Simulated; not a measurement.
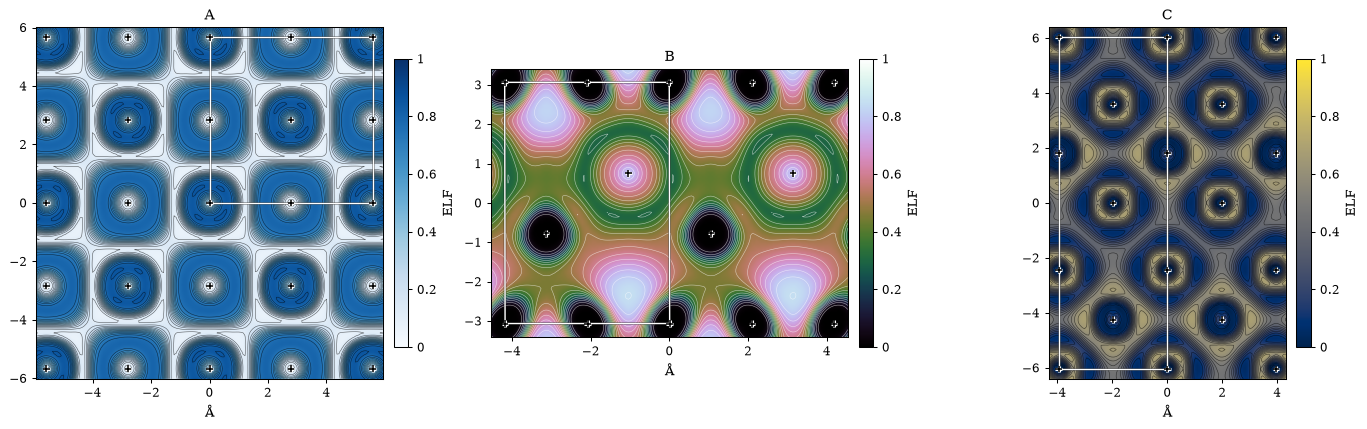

The ELF of 3 systems, each on a plane through atoms (crosses mark nuclei in the plane).

All numbers below come from DFT r2SCAN, scalar-relativistic, plane waves, PAW.

System 1: Be5Au, the (010) plane of the conventional cell. Space group Imm2; changed on purpose from its base cell (uniaxial strain along c, a, b and atoms relaxed: -3.0 %); computed pressure about 3 GPa in this cell; computed without spin polarisation.

```
CELL_PARAMETERS angstrom
2.95731 2.95731 -0.00334
-3.06444 3.06444 0.00000
-0.00347 -0.00347 6.12888
ATOMIC_POSITIONS crystal
Be 0.50017 0.25131 0.12566
Be 0.00017 0.75131 0.62566
Be 0.24959 0.00000 0.37574
Be 0.74959 0.50000 0.87574
Be 0.75069 0.00000 0.37573
Be 0.25069 0.50000 0.87573
Be 0.50017 0.74869 0.12566
Be 0.00017 0.24869 0.62566
Be 0.00010 0.50000 0.24985
Be 0.50010 0.00000 0.74985
Au 0.50000 0.50000 0.49807
Au 0.00000 0.00000 0.99807
```

System 2: TiAl2, the (001) plane of the conventional cell. Space group Cmmm; not relaxed (largest force 1.0 eV/Å); computed without spin polarisation.

```
CELL_PARAMETERS angstrom
3.95910 0.00000 0.00000
0.00000 12.09440 0.00000
0.00000 0.00000 4.03150
ATOMIC_POSITIONS crystal
Ti 0.00000 0.35100 0.00000
Ti 0.50000 0.85100 0.00000
Ti 0.00000 0.64900 0.00000
Ti 0.50000 0.14900 0.00000
Al 0.00000 0.00000 0.00000
Al 0.50000 0.50000 0.00000
Al 0.00000 0.17600 0.50000
Al 0.50000 0.67600 0.50000
Al 0.00000 0.82400 0.50000
Al 0.50000 0.32400 0.50000
Al 0.00000 0.50000 0.50000
Al 0.50000 0.00000 0.50000
```

System 3: YSe, the (11̄0) plane of the conventional cell. Space group I4/mmm; changed on purpose from its base cell (strain -0.015 along x and y, -0.030 along z, atoms carried along); computed pressure about 6 GPa in this cell; computed without spin polarisation.

```yaml
crystal:
  lattice:
    - [2.83188, -2.83188, 0.00000]
    - [2.83188, 2.83188, 0.00000]
    - [0.00000, 0.00000, 5.57750]
  atoms:
    - { symbol: Y, position: [0.00000, 0.00000, 0.00000] }
    - { symbol: Y, position: [0.50000, 0.50000, 0.50000] }
    - { symbol: Se, position: [0.50000, 0.50000, 0.00000] }
    - { symbol: Se, position: [0.00000, 0.00000, 0.50000] }
```

> Match each panel to its system.

Panel A is system 3, YSe: the plane holds Y and Se. Y–Se (2.79 Å): the ELF is about 0.25 at the midpoint; no localised pair shows between them. Panel B is system 1, Be5Au: the plane holds Be and Au. Be–Be (2.10 Å): the ELF peaks at about 0.70 between the atoms. Panel C is system 2, TiAl2: the plane holds Ti and Al. Ti–Al (2.68 Å): the ELF is about 0.35 at the midpoint.

Wall-clock times: r2SCAN single point (2 runs, 2 to 6 atoms), 28 s to 1.7 min each; r2SCAN cell relaxation (6 atoms), 9.9 min. They ran on one thread of various AMD EPYC and Arm Neoverse processors. Launch command: `dft run input.yaml --threads 1 --pin off --max-ram 2560MiB --backend cpu --events-out ev --progress --plain --runs-dir out`. This isn't a like-for-like benchmark. The hosts were shared with other jobs. The program was a development build.
